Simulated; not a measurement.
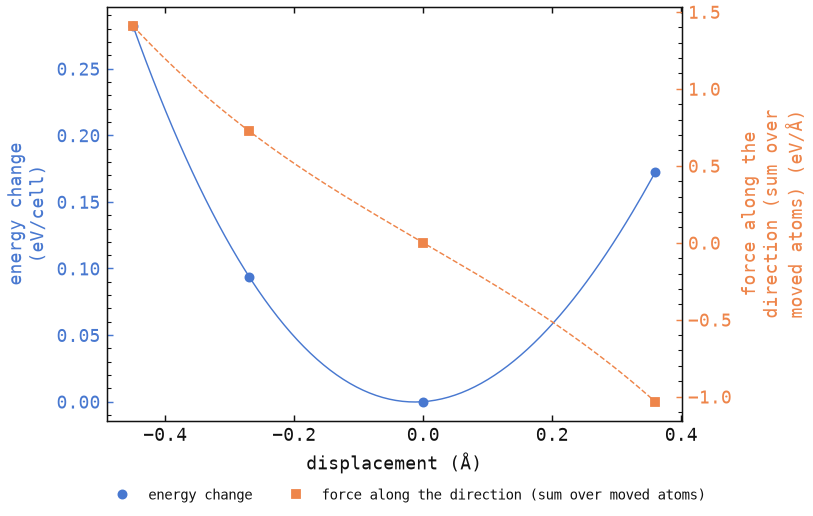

The plot gives the computed energy change and force along the direction (sum over moved atoms) against displacement for Cu₃Sn, space group Fm-3m (No. 225).

Cell as given: a = 4.360 Å, b = 4.360 Å, c = 4.360 Å, α = 60.00°, β = 60.00°, γ = 60.00°; 4 atoms.

How it was computed, with an electronic-structure code: one atom of a crystal moved along a line, all else fixed, by plane-wave density functional theory with PAW datasets, free energies less that of the undisturbed cell; scalar-relativistic. Level: PBE, no spin polarisation.

- wave cutoff: 420 eV
- k mesh: 14×14×14
- occupations: Gaussian
- smearing width: 0.15 eV
- k shift: (0, 0, 0) (mesh steps)
- start: relaxed
- moved atom: 1
- direction: (1, 0, 0) (Cartesian unit vector)

The numbers behind the figure:

```json
{"displacement (Å)": "-0.45", "energy change (eV/cell)": "0.2821", "force along the direction (sum over moved atoms) (eV/Å)": "1.41"}
{"displacement (Å)": "-0.27", "energy change (eV/cell)": "0.0939", "force along the direction (sum over moved atoms) (eV/Å)": "0.73"}
{"displacement (Å)": "0.00", "energy change (eV/cell)": "0.0000", "force along the direction (sum over moved atoms) (eV/Å)": "0.00"}
{"displacement (Å)": "0.36", "energy change (eV/cell)": "0.1727", "force along the direction (sum over moved atoms) (eV/Å)": "-1.03"}
```

Cost: 4 of the runs behind this (PBE single point; inputs of 4 atoms) needed 12 to 48 s of wall time each, on one thread (processor not recorded). The program was a development build.
